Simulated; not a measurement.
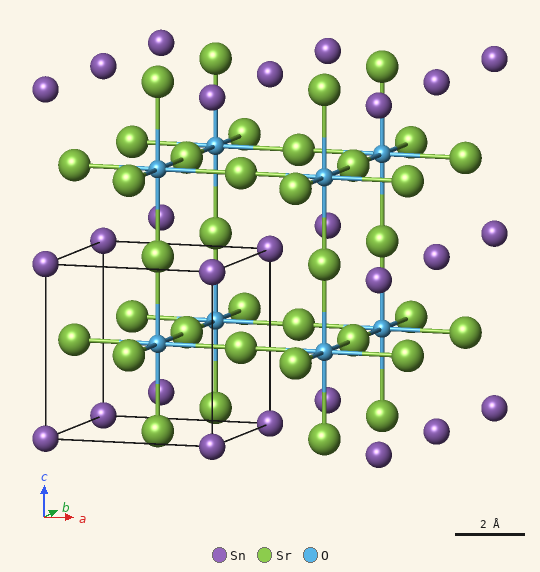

Starting structure of crystalline Sr$_{3}$SnO (set up in Pm-3m). The picture is a ball-and-stick view of the cell of the calculation, repeated 2 × 2 × 2 with one cell outlined, seen slightly off an axis.

The run lets cell and atoms move.

Computed with Kohn-Sham DFT of a periodic cell, PBEsol, built-in PAW.

The input:
```yaml
crystal:
  lattice:
    - [5.12, 0.0, 0.0]
    - [0.0, 5.12, 0.0]
    - [0.0, 0.0, 5.12]
  atoms:
    - { symbol: Sn, position: [0.0, 0.0, 0.0] }
    - { symbol: Sr, position: [0.5, 0.5, 0.0] }
    - { symbol: Sr, position: [0.5, 0.0, 0.5] }
    - { symbol: Sr, position: [0.0, 0.5, 0.5] }
    - { symbol: O, position: [0.5, 0.5, 0.5] }
hamiltonian:
  xc: pbesol
  pseudopotentials: { kind: paw }
kpoints:
  mp_grid: { grid: [5, 5, 5] }
scf:
  occupations: { method: fermi_dirac, width: 0.05 }
output:
  forces: true
  stress: true
relax:
  f_tol: 0.01
  max_steps: 40
  cell: { stress_tol: 0.05 }
```

Launched with:
```bash
dft run input.yaml --threads 2 --pin off --max-ram 5632MiB --backend cpu --events-out ev --progress --plain --runs-dir out
```

Q: Predict the outcome.

A: The atoms keep their places relative to the cell (all moves are under 0.005 Å). The volume changes by −1.6 %, with a = b = c 5.120 → 5.092 Å (−0.6 %). Among the contacts that change: O–Sr 2.560 → 2.546 Å. The space group stays Pm-3m (No. 221). The energy falls by 5.8 meV per cell of the calculation in 2 accepted moves (3 points after the start). All forces vanish by symmetry, so only the cell relaxes. Pressure: −0.81 GPa at the start and −0.03 GPa at the end. At 1 point the geometry stayed and the basis and grid were re-selected for the new cell (energy shift of 1.4 meV per cell of the calculation at most each time).

Step by step:

```json
{"step": "0", "E − E(0), meV/atom": "0.00", "pressure, GPa": "-0.81", "volume, Å³/atom": "26.844", "note": ""}
{"step": "1", "E − E(0), meV/atom": "-1.24", "pressure, GPa": "0.49", "volume, Å³/atom": "26.141", "note": ""}
{"step": "2", "E − E(0), meV/atom": "-1.45", "pressure, GPa": "-0.01", "volume, Å³/atom": "26.401", "note": ""}
{"step": "3", "E − E(0), meV/atom": "-1.17", "pressure, GPa": "-0.03", "volume, Å³/atom": "26.401", "note": "same geometry, new basis"}
```

Timing: the PBEsol cell relaxation behind this (5 atoms in its input) needed 12 s (wall time) on 2 threads of Intel Xeon at 2.5 GHz (Skylake/Cascade Lake), with a peak memory of 0.42 GiB. The host was shared, and the program was a development build.
